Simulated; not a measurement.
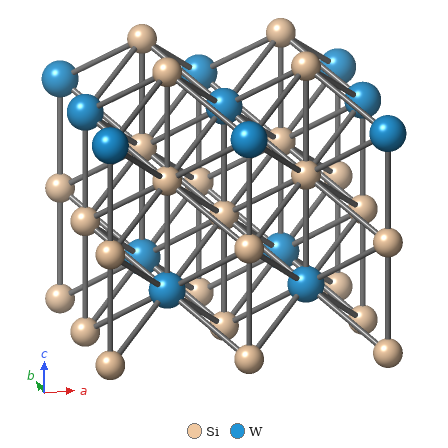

System: CO on a slab of content Si₂W. The picture shows the clean slab (repeated in the plane, vacuum cut away).

Structure:
```
CELL_PARAMETERS angstrom
3.20250 0.00000 0.00000
0.00000 3.20250 0.00000
0.00000 0.00000 23.49490
ATOMIC_POSITIONS crystal
Si 0.00000 0.00000 0.36178
W 0.50000 0.50000 0.41684
Si 0.00000 0.00000 0.47189
Si 0.50000 0.50000 0.52567
W 0.00000 0.00000 0.58039
Si 0.50000 0.50000 0.63389
```

Method: adsorption at several starting sites on a slab cut from the named crystal, one adsorbate a surface cell, the lower planes held, the adsorption energy counts from the clean slab and the free, spin-polarised adsorbate, negative where bound, plane waves with PAW datasets, Γ-centred k mesh. Level: PBEsol, no spin polarisation.

- crystal formula: Si2W
- crystal space group number: 139
- Miller index h: 0
- Miller index k: 0
- Miller index l: 1
- top plane: Si
- bottom plane: Si
- planes: 6
- surface cell: (1, 1)
- slab thickness as cut: 6.49 Å
- vacuum: 17 Å
- surface area: 10.26 Å²
- wave cutoff: 420 eV
- k mesh: 9×9×1
- occupations: Gaussian
- smearing width: 0.1 eV
- boundary: dipole corrected
- adsorbate: CO

Sites are named by a rule of distances and placed in fractions of the cell vectors a and b; the slab's top layers relax too; key: 1 = top site at (0.50, 0.50); 2 = bridge site at (0.00, 0.50); 3 = hollow over site at (0.00, 0.00).

Predict the adsorption energy of each starting site.

Among these starts the lowest is no. 1, at −0.961 eV; the next, no. 2, is 0.278 eV higher.

| starting site | adsorption energy (eV) | height over highest slab atom (Å) | dipole change (e Å) |
| --- | --- | --- | --- |
| no. 1 | −0.961 | 1.833 | −0.023 |
| no. 2 | −0.683 | 1.385 | −0.120 |
| no. 3 | −0.677 | 0.944 | −0.084 |

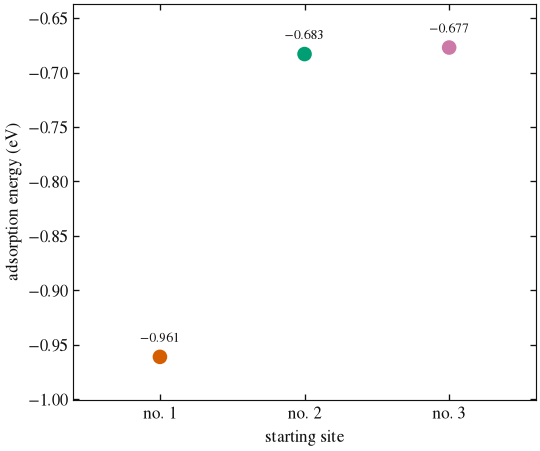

Keep in mind: no spin polarisation, a magnetic state may lie lower; xc potential rough in thin density.

Time and hardware: 4 timed runs behind this (PBEsol relaxation; inputs of 6 to 8 atoms) needed 24 s to 4.6 min of wall time each, on one thread of AMD EPYC 7R43 (Zen 3) or Intel Xeon 6975P-C (Granite Rapids). Launch command: `dft run input.yaml --threads 1 --pin off --max-ram 2560MiB --backend cpu --events-out ev --progress --plain --runs-dir out`. The hosts were shared, and the program was a development build.
